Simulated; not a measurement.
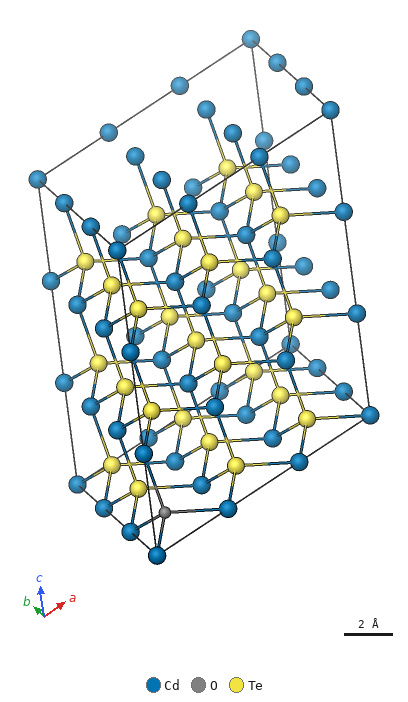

Figure 1. The input geometry (ball-and-stick view of the cell of the calculation, seen slightly off an axis).

# Run report: Cd27Te26O (charge −1), field-gradient calculation (part 1 of 3)

- system: Cd27Te26O (defect cell, 54 atoms in the cell, total charge −1)
- method: DFT, PBE, plane waves, PAW, no spin polarisation

The structure derives from an entry of the Crystallography Open Database.

## Log
```
Cd, Te: output.efg is read without spin–orbit coupling, which moves field gradients at and beside such atoms by some per cent and up to a factor of two; PAW files take it under magnetization.noncollinear and magnetization.spin_orbit
Engine: dft, x86_64-unknown-linux-gnu
Pseudopotentials: kind: paw
Pseudopotential: Cd, paw, valence charge 20, recommended cutoff 420 eV (normal), Cd.paw
Pseudopotential: O, paw, valence charge 6, recommended cutoff 420 eV (normal), O.paw
Pseudopotential: Te, paw, valence charge 16, recommended cutoff 420 eV (normal), Te.paw
Functional definition: PBE
  parameter kappa = 0.804
  parameter beta = 0.06672455060314922
  exchange = pbe_x(kappa = kappa, mu = beta*pi^2/3)
  correlation = pbe_c(beta = beta)
Crystal: 54 atoms, lattice volume = 1777.779 Å³
Basis set: ecut = 420 eV, 34717 PW (Γ), exchange–correlation on 192×192×192 points (8 copies of the dense FFT grid, shifted against one another)
Bands: 578, of which v1, the nominal top of the filled ones, is band 482 counted from 1 (481 counted from 0)
Symmetry: 24 space group operations
Space group: F-43m (ITA 216), of the structure as read, at distance tolerance 1.2e-4 Å
k-points: 3 of 8
Non-local potential: Cd, projectors of the file, l = 0: 3, l = 1: 2, l = 2: 2, l = 3: 1
Non-local potential: O, projectors of the file, l = 0: 2, l = 1: 2, l = 2: 1
Non-local potential: Te, projectors of the file, l = 0: 2, l = 1: 2, l = 2: 2, l = 3: 2
PAW form: soft (Blöchl's): semilocal exchange-correlation on the pseudo side does not see the compensation charge
PAW one-centre angular grid: Cd, 590 points (default); XC on 64 Gauss nodes
PAW one-centre angular grid: O, 110 points (default); XC on 64 Gauss nodes
PAW one-centre angular grid: Te, 590 points (default); XC on 64 Gauss nodes
Initial density: superposition of atomic densities (chi_scale 0.1, normalization cell, long waves kept (reshape's long-wave potential 0.30 eV rms))
Initial wavefunctions: pseudopotential atomic-orbital guess
Functional: x = pbe(κ = 0.804, μ = 0.2195149727645171), c = pbe(β = 0.06672455060314922)
SCF iter   1: F=—  HF=-404935.191070 eV  |F-HF|=—  |Δ(HF+E_count)|=         —  Δρ=6.84e-2  dr2=1.97e2  ethr=3.10e-3  ⟨swp⟩=6.0  Hψ=6159  notcnv=0  defer=67
preconditioner: auto → LDOS  [insulator: Δε(μ)=0.084 eV  Ē_g=11.328 eV  σ=0.010 eV  W_gap=0.97  n_scr=458 (ndim 8)  ℏωp=19.4 eV  f_vac=0.149  D(μ)=3.49/eV (n_scr^D=8)  ε∞_Penn≈3.9  β→1.0]
SCF iter   2: F=—  HF=-404929.050817 eV  |F-HF|=—  |Δ(HF+E_count)|=    6.14e0  Δρ=2.61e-2  dr2=1.11e1  ethr=3.10e-3  ⟨swp⟩=3.7  Hψ=3924  notcnv=0  defer=256
SCF iter   3: F=—  HF=-404927.330147 eV  |F-HF|=—  |Δ(HF+E_count)|=    1.72e0  Δρ=1.15e-2  dr2=2.68e0  ethr=1.15e-3  ⟨swp⟩=3.0  Hψ=4342  notcnv=0  defer=261
SCF iter   4: F=—  HF=-404926.681952 eV  |F-HF|=—  |Δ(HF+E_count)|=   6.48e-1  Δρ=3.89e-3  dr2=5.04e-1  ethr=2.79e-4  ⟨swp⟩=3.0  Hψ=2700  notcnv=0  defer=260
SCF iter   5: F=—  HF=-404926.623315 eV  |F-HF|=—  |Δ(HF+E_count)|=   5.86e-2  Δρ=1.74e-3  dr2=1.03e-1  ethr=5.23e-5  ⟨swp⟩=4.3  Hψ=2257  notcnv=0  defer=260
SCF iter   6: F=—  HF=-404926.620847 eV  |F-HF|=—  |Δ(HF+E_count)|=   2.47e-3  Δρ=8.21e-4  dr2=2.61e-2  ethr=1.07e-5  ⟨swp⟩=3.7  Hψ=3092  notcnv=0  defer=257
SCF iter   7: F=—  HF=-404926.617676 eV  |F-HF|=—  |Δ(HF+E_count)|=   3.17e-3  Δρ=3.72e-4  dr2=9.24e-3  ethr=2.71e-6  ⟨swp⟩=4.3  Hψ=2657  notcnv=0  defer=257
SCF iter   8: F=—  HF=-404926.617817 eV  |F-HF|=—  |Δ(HF+E_count)|=   1.41e-4  Δρ=2.16e-4  dr2=4.21e-3  ethr=9.60e-7  ⟨swp⟩=3.0  Hψ=2570  notcnv=0  defer=257
SCF iter   9: F=—  HF=-404926.617610 eV  |F-HF|=—  |Δ(HF+E_count)|=   2.07e-4  Δρ=1.22e-4  dr2=2.17e-3  ethr=4.38e-7  ⟨swp⟩=2.0  Hψ=1724  notcnv=0  defer=257
SCF iter  10: F=—  HF=-404926.617333 eV  |F-HF|=—  |Δ(HF+E_count)|=   2.77e-4  Δρ=6.50e-5  dr2=3.29e-4  ethr=2.25e-7  ⟨swp⟩=2.0  Hψ=1732  notcnv=0  defer=257
SCF iter  11: F=—  HF=-404926.617309 eV  |F-HF|=—  |Δ(HF+E_count)|=   2.41e-5  Δρ=3.27e-5  dr2=4.89e-5  ethr=3.42e-8  ⟨swp⟩=2.0  Hψ=2578  notcnv=0  defer=257
SCF iter  12: F=—  HF=-404926.616607 eV  |F-HF|=—  |Δ(HF+E_count)|=   7.02e-4  Δρ=1.52e-5  dr2=8.30e-6  ethr=5.08e-9  ⟨swp⟩=2.0  Hψ=2793  notcnv=0  defer=257
SCF iter  13: F=—  HF=-404926.616612 eV  |F-HF|=—  |Δ(HF+E_count)|=   4.75e-6  Δρ=7.96e-6  dr2=2.16e-6  ethr=8.62e-10  ⟨swp⟩=2.3  Hψ=2510  notcnv=0  defer=257
SCF iter  14: F=—  HF=-404926.616613 eV  |F-HF|=—  |Δ(HF+E_count)|=   9.93e-7  Δρ=3.40e-6  dr2=2.92e-7  ethr=2.24e-10  ⟨swp⟩=2.7  Hψ=2913  notcnv=0  defer=257
SCF iter  15: F=-404926.616613 eV  HF=-404926.616613 eV  |F-HF|=8.85e-9  |Δ(HF+E_count)|=   1.41e-7  Δρ=1.80e-6  dr2=7.67e-8  ethr=1.04e-11  ⟨swp⟩=18.0  Hψ=15108  notcnv=0
SCF 1 converged in 15 iterations: F = -404926.616613 eV  dr2 = 7.67e-8
  greatest PAW one-centre occupation: 1.000 electrons in one spin orbital (limit 2), on the Cd atom at site 2 (counted from 0), in its partial waves of l = 0
```

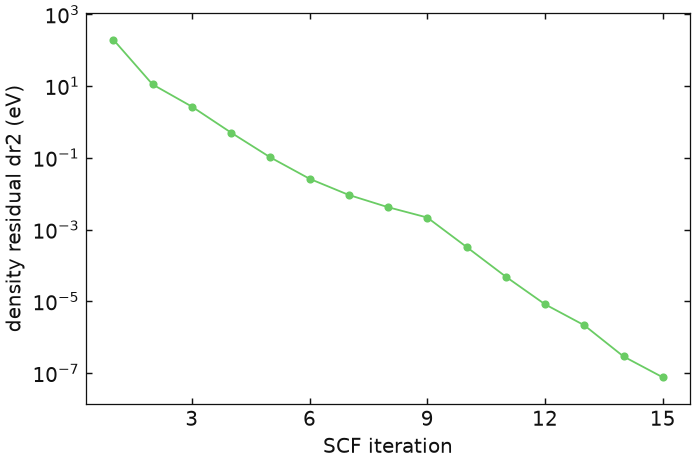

Figure 2. Convergence of the self-consistent field: density residual dr2 against the SCF iteration. The residual falls at every step.

```
SCF converged after 15 iterations
Free energy (F): -404926.616613 eV
Harris-Foulkes:  -404926.616613 eV  (|F-HF|=8.85e-9)
Internal energy: -404926.609675 eV  (E = F + TS)
E sigma→0 (E₀):  -404926.613144 eV
Entropy (-TS):   -0.006938 eV (-0.128 meV/atom)
Fermi energy:    9.463906 eV
--- Per-component energies (eV) ---
  E_band       = -20867.777026
  E_kinetic    = 18529.143232
  E_local      = -144378.163335  (includes V_loc(G=0)·N_el)
  E_nonlocal   = -7114.694069
  E_hartree    = 72704.547200
  E_xc         = -8096.366083
  E_vxc        = -8811.438121  (∫ρ·V_xc dr)
  E_paw        = -231629.524735  (= ΣΔE_a)
  E_vpaw       = -24501.675880  (= ΣTr[D̂ρ^β])
  E_aug_tail   = -0.003029  (compensation charges beyond the density's cutoff)
  E_ewald      = -104941.548857
  E_smearing   = -0.006938  (= −TS)
  E_closure    = 0.000000  (closes the sum)
  E_deformation_potential = -12.860825  (in the stress; not in F)
  Σ components = -404926.616613   (vs F -404926.616613, Δ=0.00e0)
--- Forces (eV/Å), atoms counted from 1 ---
  atom   1  Cd     1.00061461     1.00061461     1.00061461
  atom   2  Cd    -1.00061461    -1.00061461     1.00061461
  atom   3  Cd     0.00000000     0.00000000     0.04221532
  atom   4  Cd    -1.00061461     1.00061461    -1.00061461
  atom   5  Cd    -0.04281647     0.01264192     0.01264192
  atom   6  Cd    -0.01264192     0.04281647     0.01264192
  atom   7  Cd     0.00000000     0.04221532     0.00000000
  atom   8  Cd    -0.01264192     0.01264192     0.04281647
  atom   9  Cd    -0.04221532    -0.00000000     0.00000000
  atom  10  Cd     1.00061461    -1.00061461    -1.00061461
  atom  11  Cd     0.01264192    -0.04281647     0.01264192
  atom  12  Cd     0.04281647    -0.01264192     0.01264192
  atom  13  Cd     0.01264192     0.01264192    -0.04281647
  atom  14  Cd     0.00000000    -0.00000000    -0.00000000
  atom  15  Cd    -0.01264192    -0.01264192    -0.04281647
  atom  16  Cd     0.04281647     0.01264192    -0.01264192
  atom  17  Cd    -0.01264192    -0.04281647    -0.01264192
  atom  18  Cd     0.00314963    -0.00314963    -0.00314963
  atom  19  Cd     0.04221532     0.00000000     0.00000000
  atom  20  Cd     0.01264192    -0.01264192     0.04281647
  atom  21  Cd     0.00000000    -0.04221532    -0.00000000
  atom  22  Cd     0.01264192     0.04281647    -0.01264192
  atom  23  Cd    -0.04281647    -0.01264192    -0.01264192
  atom  24  Cd    -0.00314963     0.00314963    -0.00314963
  atom  25  Cd     0.00000000    -0.00000000    -0.04221532
  atom  26  Cd    -0.00314963    -0.00314963     0.00314963
  atom  27  Cd     0.00314963     0.00314963     0.00314963
  atom  28  O      0.00000000    -0.00000000    -0.00000000
  atom  29  Te    -0.03503908    -0.03503908     0.02076023
  atom  30  Te     0.03503908     0.03503908     0.02076023
  atom  31  Te    -0.03503908     0.02076023    -0.03503908
  atom  32  Te     0.01230425    -0.01230425    -0.01230425
  atom  33  Te    -0.02076023     0.03503908    -0.03503908
  atom  34  Te     0.03503908     0.02076023     0.03503908
  atom  35  Te    -0.02076023    -0.03503908     0.03503908
  atom  36  Te     0.01754165    -0.01754165    -0.01754165
  atom  37  Te     0.02076023    -0.03503908    -0.03503908
  atom  38  Te    -0.01230425     0.01230425    -0.01230425
  atom  39  Te     0.03503908    -0.02076023    -0.03503908
  atom  40  Te    -0.01230425    -0.01230425     0.01230425
  atom  41  Te     0.01230425     0.01230425     0.01230425
  atom  42  Te    -0.00000000     0.00000000     0.01014169
  atom  43  Te     0.03503908    -0.03503908    -0.02076023
  atom  44  Te    -0.00000000     0.01014169     0.00000000
  atom  45  Te    -0.01014169     0.00000000    -0.00000000
  atom  46  Te     0.02076023     0.03503908     0.03503908
  atom  47  Te    -0.03503908    -0.02076023     0.03503908
  atom  48  Te    -0.01754165     0.01754165    -0.01754165
  atom  49  Te    -0.03503908     0.03503908    -0.02076023
  atom  50  Te     0.01014169     0.00000000    -0.00000000
  atom  51  Te    -0.00000000    -0.01014169     0.00000000
  atom  52  Te    -0.01754165    -0.01754165     0.01754165
  atom  53  Te    -0.00000000     0.00000000    -0.01014169
  atom  54  Te     0.01754165     0.01754165     0.01754165
  max |Σ_I F_I| component: 7.15e-16 eV/Å
--- Stress (GPa, compression-positive) ---
        3.818321      -0.000000      -0.000000
       -0.000000       3.818321       0.000000
       -0.000000       0.000000       3.818321
  P = ⅓ Tr σ = 3.8183 GPa (38.183 kbar)
--- PAW observables at the nuclei: V_zz in 10²¹ V/m², potentials from the cell's mean, atoms counted from 1 ---
  atom   1  Cd V_zz =    +6.476265   η = 0.0000   by run symmetry: allowed
            electrostatic potential = -7704.899725 V   contact ρ = 1035923.563154 e/Å³
  atom   2  Cd V_zz =    +6.476265   η = 0.0000   by run symmetry: allowed
            electrostatic potential = -7704.899725 V   contact ρ = 1035923.563154 e/Å³
  atom   3  Cd V_zz =    -0.185438   η = 0.3895   by run symmetry: allowed
            electrostatic potential = -7704.576678 V   contact ρ = 1035926.026864 e/Å³
  atom   4  Cd V_zz =    +6.476265   η = 0.0000   by run symmetry: allowed
            electrostatic potential = -7704.899725 V   contact ρ = 1035923.563154 e/Å³
  atom   5  Cd V_zz =    -0.197453   η = 0.2898   by run symmetry: allowed
            electrostatic potential = -7704.557436 V   contact ρ = 1035924.788737 e/Å³
  atom   6  Cd V_zz =    -0.197453   η = 0.2898   by run symmetry: allowed
            electrostatic potential = -7704.557436 V   contact ρ = 1035924.788737 e/Å³
  atom   7  Cd V_zz =    -0.185438   η = 0.3895   by run symmetry: allowed
            electrostatic potential = -7704.576678 V   contact ρ = 1035926.026864 e/Å³
  atom   8  Cd V_zz =    -0.197453   η = 0.2898   by run symmetry: allowed
            electrostatic potential = -7704.557436 V   contact ρ = 1035924.788737 e/Å³
  atom   9  Cd V_zz =    -0.185438   η = 0.3895   by run symmetry: allowed
            electrostatic potential = -7704.576678 V   contact ρ = 1035926.026864 e/Å³
  atom  10  Cd V_zz =    +6.476265   η = 0.0000   by run symmetry: allowed
            electrostatic potential = -7704.899725 V   contact ρ = 1035923.563154 e/Å³
  atom  11  Cd V_zz =    -0.197453   η = 0.2898   by run symmetry: allowed
            electrostatic potential = -7704.557436 V   contact ρ = 1035924.788737 e/Å³
  atom  12  Cd V_zz =    -0.197453   η = 0.2898   by run symmetry: allowed
            electrostatic potential = -7704.557436 V   contact ρ = 1035924.788737 e/Å³
  atom  13  Cd V_zz =    -0.197453   η = 0.2898   by run symmetry: allowed
            electrostatic potential = -7704.557436 V   contact ρ = 1035924.788737 e/Å³
  atom  14  Cd V_zz =    +0.000000   η = 0.0000   by run symmetry: forbidden
            electrostatic potential = -7704.536343 V   contact ρ = 1035925.547790 e/Å³
  atom  15  Cd V_zz =    -0.197453   η = 0.2898   by run symmetry: allowed
            electrostatic potential = -7704.557436 V   contact ρ = 1035924.788737 e/Å³
  atom  16  Cd V_zz =    -0.197453   η = 0.2898   by run symmetry: allowed
            electrostatic potential = -7704.557436 V   contact ρ = 1035924.788737 e/Å³
  atom  17  Cd V_zz =    -0.197453   η = 0.2898   by run symmetry: allowed
            electrostatic potential = -7704.557436 V   contact ρ = 1035924.788737 e/Å³
  atom  18  Cd V_zz =    -0.045347   η = 0.0000   by run symmetry: allowed
            electrostatic potential = -7704.525620 V   contact ρ = 1035925.179803 e/Å³
  atom  19  Cd V_zz =    -0.185438   η = 0.3895   by run symmetry: allowed
            electrostatic potential = -7704.576678 V   contact ρ = 1035926.026864 e/Å³
  atom  20  Cd V_zz =    -0.197453   η = 0.2898   by run symmetry: allowed
            electrostatic potential = -7704.557436 V   contact ρ = 1035924.788737 e/Å³
  atom  21  Cd V_zz =    -0.185438   η = 0.3895   by run symmetry: allowed
            electrostatic potential = -7704.576678 V   contact ρ = 1035926.026864 e/Å³
  atom  22  Cd V_zz =    -0.197453   η = 0.2898   by run symmetry: allowed
            electrostatic potential = -7704.557436 V   contact ρ = 1035924.788737 e/Å³
  atom  23  Cd V_zz =    -0.197453   η = 0.2898   by run symmetry: allowed
            electrostatic potential = -7704.557436 V   contact ρ = 1035924.788737 e/Å³
  atom  24  Cd V_zz =    -0.045347   η = 0.0000   by run symmetry: allowed
            electrostatic potential = -7704.525620 V   contact ρ = 1035925.179803 e/Å³
  atom  25  Cd V_zz =    -0.185438   η = 0.3895   by run symmetry: allowed
            electrostatic potential = -7704.576678 V   contact ρ = 1035926.026864 e/Å³
  atom  26  Cd V_zz =    -0.045347   η = 0.0000   by run symmetry: allowed
            electrostatic potential = -7704.525620 V   contact ρ = 1035925.179803 e/Å³
  atom  27  Cd V_zz =    -0.045347   η = 0.0000   by run symmetry: allowed
            electrostatic potential = -7704.525620 V   contact ρ = 1035925.179803 e/Å³
  atom  28  O  V_zz =    +0.000000   η = 0.0000   by run symmetry: forbidden   C_q = -0.0000 MHz
            electrostatic potential = -624.954124 V   contact ρ = 2162.704948 e/Å³
  atom  29  Te V_zz =    -1.285782   η = 0.9283   by run symmetry: allowed
            electrostatic potential = -8646.692050 V   contact ρ = 1468716.480692 e/Å³
  atom  30  Te V_zz =    -1.285782   η = 0.9283   by run symmetry: allowed
            electrostatic potential = -8646.692050 V   contact ρ = 1468716.480692 e/Å³
  atom  31  Te V_zz =    -1.285782   η = 0.9283   by run symmetry: allowed
            electrostatic potential = -8646.692050 V   contact ρ = 1468716.480692 e/Å³
  atom  32  Te V_zz =    +0.412023   η = 0.0000   by run symmetry: allowed
            electrostatic potential = -8646.651982 V   contact ρ = 1468714.858423 e/Å³
  atom  33  Te V_zz =    -1.285782   η = 0.9283   by run symmetry: allowed
            electrostatic potential = -8646.692050 V   contact ρ = 1468716.480692 e/Å³
  atom  34  Te V_zz =    -1.285782   η = 0.9283   by run symmetry: allowed
            electrostatic potential = -8646.692050 V   contact ρ = 1468716.480692 e/Å³
  atom  35  Te V_zz =    -1.285782   η = 0.9283   by run symmetry: allowed
            electrostatic potential = -8646.692050 V   contact ρ = 1468716.480692 e/Å³
  atom  36  Te V_zz =    +0.424992   η = 0.0000   by run symmetry: allowed
            electrostatic potential = -8646.652330 V   contact ρ = 1468714.809117 e/Å³
  atom  37  Te V_zz =    -1.285782   η = 0.9283   by run symmetry: allowed
            electrostatic potential = -8646.692050 V   contact ρ = 1468716.480692 e/Å³
  atom  38  Te V_zz =    +0.412023   η = 0.0000   by run symmetry: allowed
            electrostatic potential = -8646.651982 V   contact ρ = 1468714.858423 e/Å³
  atom  39  Te V_zz =    -1.285782   η = 0.9283   by run symmetry: allowed
            electrostatic potential = -8646.692050 V   contact ρ = 1468716.480692 e/Å³
  atom  40  Te V_zz =    +0.412023   η = 0.0000   by run symmetry: allowed
            electrostatic potential = -8646.651982 V   contact ρ = 1468714.858423 e/Å³
  atom  41  Te V_zz =    +0.412023   η = 0.0000   by run symmetry: allowed
            electrostatic potential = -8646.651982 V   contact ρ = 1468714.858423 e/Å³
  atom  42  Te V_zz =    +0.336672   η = 0.2175   by run symmetry: allowed
            electrostatic potential = -8646.636194 V   contact ρ = 1468715.177442 e/Å³
  atom  43  Te V_zz =    -1.285782   η = 0.9283   by run symmetry: allowed
            electrostatic potential = -8646.692050 V   contact ρ = 1468716.480692 e/Å³
  atom  44  Te V_zz =    +0.336672   η = 0.2175   by run symmetry: allowed
            electrostatic potential = -8646.636194 V   contact ρ = 1468715.177442 e/Å³
  atom  45  Te V_zz =    +0.336672   η = 0.2175   by run symmetry: allowed
            electrostatic potential = -8646.636194 V   contact ρ = 1468715.177442 e/Å³
  atom  46  Te V_zz =    -1.285782   η = 0.9283   by run symmetry: allowed
            electrostatic potential = -8646.692050 V   contact ρ = 1468716.480692 e/Å³
  atom  47  Te V_zz =    -1.285782   η = 0.9283   by run symmetry: allowed
            electrostatic potential = -8646.692050 V   contact ρ = 1468716.480692 e/Å³
  atom  48  Te V_zz =    +0.424992   η = 0.0000   by run symmetry: allowed
            electrostatic potential = -8646.652330 V   contact ρ = 1468714.809117 e/Å³
  atom  49  Te V_zz =    -1.285782   η = 0.9283   by run symmetry: allowed
            electrostatic potential = -8646.692050 V   contact ρ = 1468716.480692 e/Å³
  atom  50  Te V_zz =    +0.336672   η = 0.2175   by run symmetry: allowed
            electrostatic potential = -8646.636194 V   contact ρ = 1468715.177442 e/Å³
  atom  51  Te V_zz =    +0.336672   η = 0.2175   by run symmetry: allowed
            electrostatic potential = -8646.636194 V   contact ρ = 1468715.177442 e/Å³
  atom  52  Te V_zz =    +0.424992   η = 0.0000   by run symmetry: allowed
            electrostatic potential = -8646.652330 V   contact ρ = 1468714.809117 e/Å³
  atom  53  Te V_zz =    +0.336672   η = 0.2175   by run symmetry: allowed
            electrostatic potential = -8646.636194 V   contact ρ = 1468715.177442 e/Å³
  atom  54  Te V_zz =    +0.424992   η = 0.0000   by run symmetry: allowed
            electrostatic potential = -8646.652330 V   contact ρ = 1468714.809117 e/Å³
--- Band table (eV) ---
```

Time and hardware: a run of the calculation behind this (54 atoms in its input) took 2.2 min (wall time) on 4 threads of Intel Xeon Platinum 8375C (Ice Lake), with a peak memory of 6 GiB. Command: `dft run input.yaml --threads 4 --pin off --max-ram 10240MiB --backend cpu --events-out ev --progress --plain --runs-dir out`. The host was shared, so the time is rough. The program was a development build.
